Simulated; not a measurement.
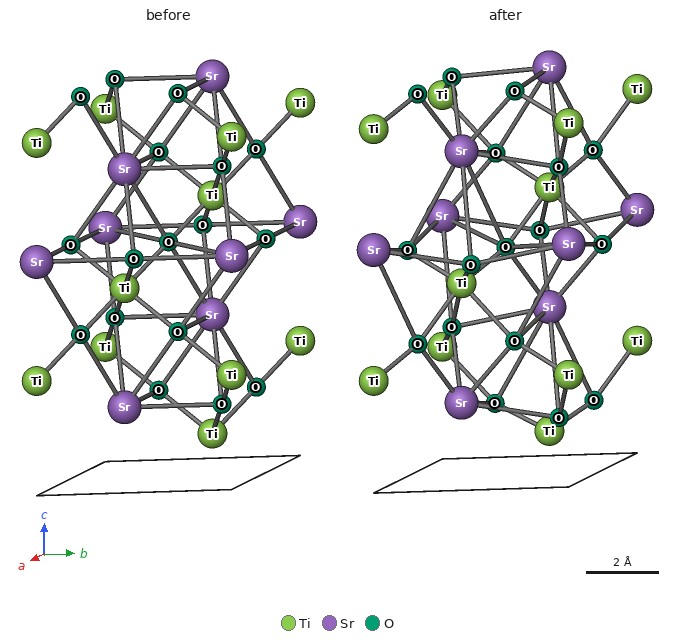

Left: a (1 1 1) slab of SrTiO$_{3}$ as cut from the relaxed bulk. Right: the same structure after one change, at the same scale. Style: ball-and-stick. Shown: the cell of the calculation, outlined in the plane, without the vacuum, slightly off an axis.

Theory: DFT PBEsol, scalar-relativistic, plane waves, PAW. (plane-wave cutoff 420 eV; occupations gaussian; no spin polarisation) The k-mesh is chosen for each cell (8×8×8, 6×6×1). Smearing widths differ between the runs.

The atoms of the slab are relaxed at the bulk's in-plane cell.

Question: How do the computed properties respond?

Answer: The surface energy (mean of the two faces) falls from 3.77 to 2.31 J/m². The top spacing, between the SrO3 and Ti planes, goes from 1.12 to 0.85 Å (−24.3 %), the bottom one (Ti to SrO3) from 1.12 to 0.80 Å (−28.6 %). The top plane rumples by 0.19 Å. The cell doesn't change. The largest move relative to the structure's centre is that of a Sr atom, 0.51 Å along the normal (+c). Largest moves by element: Sr 0.51 Å, Ti 0.39 Å, O 0.37 Å. Near-neighbour distances before and after: O–Sr 2.751 → 2.405 to 3.325 Å, O–Ti 1.946 → 1.745 to 2.216 Å.

Wall-clock times, where recorded: PBEsol single point (2 runs, 5 to 25 atoms), 7.9 to 31 s each on 1 to 4 threads; PBEsol relaxation (25 atoms), 3.6 min on 4 threads. They ran on AMD EPYC 7R43 (Zen 3) or Intel Xeon Platinum 8259CL (Skylake/Cascade Lake). The times give a sense of scale, and aren't a controlled comparison. The hosts were shared, and the program was a development build.
